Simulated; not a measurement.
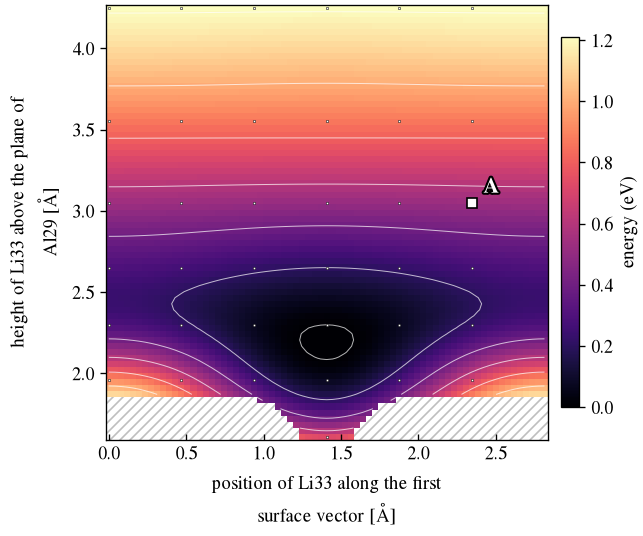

Li on an Al(001) slab cut from the P6_3/mmc phase, its upper half relaxed before the scan (32 atoms of substrate and one adsorbate in a 2 × 2 cell). 
- Li is moved along a line over the surface and along the normal, above a rigid substrate.
- First axis: position of Li33 along the first surface vector, from above Al29. Second axis: height of Li33 above the plane of Al29.
- The scan uses a 6 × 7 grid; 25 points were computed and 12 follow by symmetry. At 5 points there is no value (left out of the scan, as a rule where atoms come close).
- Points are written as (first, second).
- Energies: eV, counted from the lowest grid point.
- The calculation used an electronic-structure code, DFT LDA, scalar-relativistic, plane waves, PAW. Settings: cutoff 420 eV, k-mesh 6×6×1, gaussian smearing 0.1 eV, spin-polarised.

In the figure: a smooth colour map with a few white contour lines, dots at the grid points, hatched blanks where no value was computed, the point A. Between grid points the surface is interpolated.

Question: Is A at rest? If not, where is it pushed?

Answer: A, at (2.35 Å, 3.05 Å), is not a stationary point. The computed force is 0.021 eV for each Å towards smaller values of the first coordinate and 0.71 eV for each Å towards smaller values of the second coordinate.

PAW datasets: the set soft_1.

Run time: the run behind this (33 atoms in its input) took 67 min of wall time on 2 threads of Intel Xeon 6975P-C (Granite Rapids). Command: `dft run input.yaml --threads 2 --pin off --max-ram 6144MiB --backend cpu --events-out ev --progress --plain --runs-dir out`. The host was shared, and the program was a development build.
